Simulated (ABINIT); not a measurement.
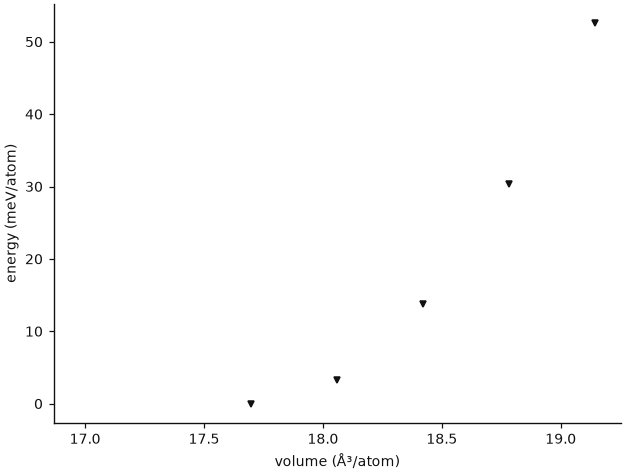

Plotted: energy against volume for HfPd, space group Pm-3m (No. 221).

Cell as given: a = 3.306 Å, b = 3.306 Å, c = 3.306 Å, α = 90.00°, β = 90.00°, γ = 90.00°; 2 atoms.

Computed with ABINIT 10.8.3: plane-wave DFT, no spin polarisation; energies at scaled volumes of the given cell, shape and fractions fixed, counted from the fit's minimum, third-order Birch-Murnaghan fit. Level: PBEsol.

- k mesh: 8×8×8
- occupations: Fermi–Dirac
- smearing width: 0.05 eV
- potentials: JTH PAW PBE v2.0
- wave cutoff: 489.8 eV
- program settings: ecut fine grid 979.61 eV

The points at volume 16.98 Å³/atom and 17.34 Å³/atom are left out of the plot. What values does the calculation give there?

| volume (Å³/atom) | energy (meV/atom) |
| --- | --- |
| 16.98 | 17.77 |
| 17.34 | 4.53 |

Limits of the calculation: pressures at fixed basis lie under the slope of the energies; the cutoff is too low for a sound stress, which is left out.

Run time: the PBEsol equation of state behind this (2 atoms in its input) needed 5.5 min (wall time) on one thread of Arm Neoverse V1. The command was `abinit run.abi > log 2>&1`. The host was shared, so the time is rough.
